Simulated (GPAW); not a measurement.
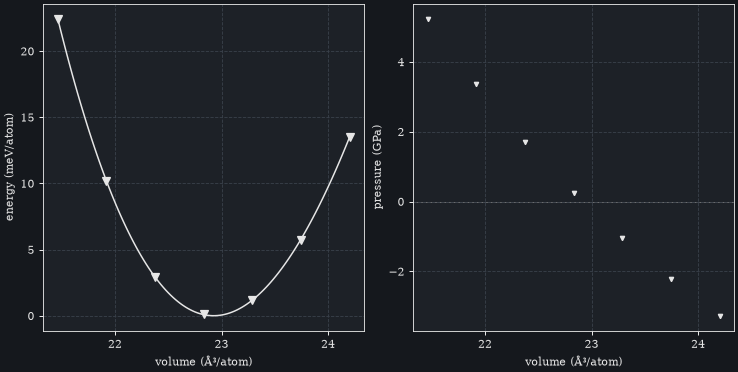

Plotted: energy and pressure against volume for Ge, space group P6_3/mmc (No. 194).

Cell as given: a = 3.998 Å, b = 3.998 Å, c = 6.599 Å, α = 90.00°, β = 90.00°, γ = 120.00°; 4 atoms.

How it was computed, with GPAW 26.7.0: PAW DFT in plane waves, on a grid or in atomic orbitals, no spin polarisation; energies at scaled volumes of the given cell, shape and fractions fixed, counted from the fit's minimum, third-order Birch-Murnaghan fit. Level: PBEsol.

| setting | value |
| --- | --- |
| k mesh | 8×8×4 |
| occupations | Fermi–Dirac |
| smearing width | 0.05 eV |
| potentials | PAW data sets made by gpaw setup for the functional |
| wave cutoff | 600 eV |
| program settings | basis pw |

Give the values behind the plot as a table.

```json
{"volume (Å³/atom)": "21.46", "energy (meV/atom)": "22.46", "pressure (GPa)": "5.24"}
{"volume (Å³/atom)": "21.92", "energy (meV/atom)": "10.17", "pressure (GPa)": "3.36"}
{"volume (Å³/atom)": "22.38", "energy (meV/atom)": "2.92", "pressure (GPa)": "1.70"}
{"volume (Å³/atom)": "22.83", "energy (meV/atom)": "0.11", "pressure (GPa)": "0.25"}
{"volume (Å³/atom)": "23.29", "energy (meV/atom)": "1.18", "pressure (GPa)": "-1.04"}
{"volume (Å³/atom)": "23.75", "energy (meV/atom)": "5.76", "pressure (GPa)": "-2.22"}
{"volume (Å³/atom)": "24.20", "energy (meV/atom)": "13.53", "pressure (GPa)": "-3.27"}
```

Keep in mind: the atomic fractions, and in a volume scan the shape, are frozen while scaling, which makes layered, chain and framework solids too stiff.

Timing: the PBEsol equation of state behind this (4 atoms in its input) took 3.6 min (wall time) on one thread of Arm Neoverse V1. The host was shared with other jobs, which can slow a run.
